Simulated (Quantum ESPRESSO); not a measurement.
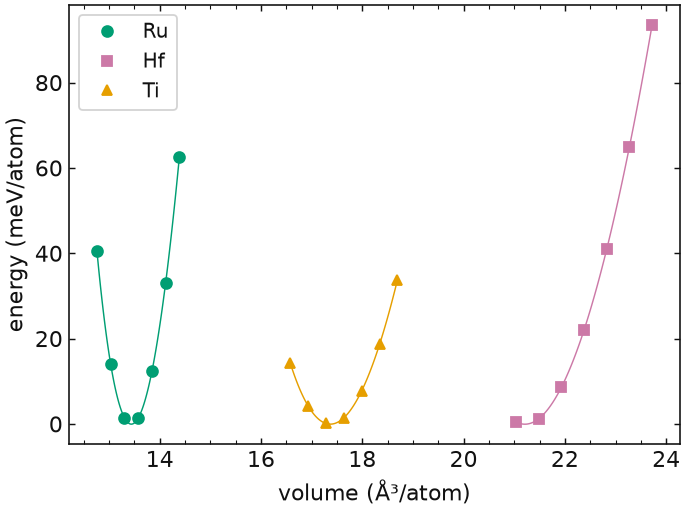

The plot gives the computed energy against volume, with one curve for each element, for Hf, Ru and Ti (all in space group P6_3/mmc (No. 194)).

Computed with Quantum ESPRESSO 7.5: plane-wave DFT, no spin polarisation; energies at scaled volumes of the given cell, shape and fractions fixed, counted from the fit's minimum, third-order Birch-Murnaghan fit. Level: r2SCAN.

occupations Fermi–Dirac; smearing width 0.05 eV; potentials SG15 PBE 1.2.

Settings that differ: Ru: density cutoff 3810 eV, wave cutoff 952 eV, k mesh 7×7×4; Hf: density cutoff 3540 eV, wave cutoff 884 eV, k mesh 6×6×3; Ti: density cutoff 3810 eV, wave cutoff 952 eV, k mesh 6×6×4.

**Order the curves by fitted equilibrium volume, smallest first.**

Ru 13.440, Ti 17.369, Hf 21.211 Å³/atom.

Keep in mind: coarse k mesh; potentials made for another functional; the atomic fractions, and in a volume scan the shape, are frozen while scaling, which makes layered, chain and framework solids too stiff.

Cost: 3 timed runs behind this (r2SCAN equation of state; inputs of 2 atoms) took 9.3 to 19 min of wall time each, on 4 MPI ranks of various Arm Neoverse processors. Launch command of the longest: `OMP_NUM_THREADS=1 mpirun -n 4 pw.x -nk 2 -in pw.in > pw.out`. The hosts were shared with other jobs.
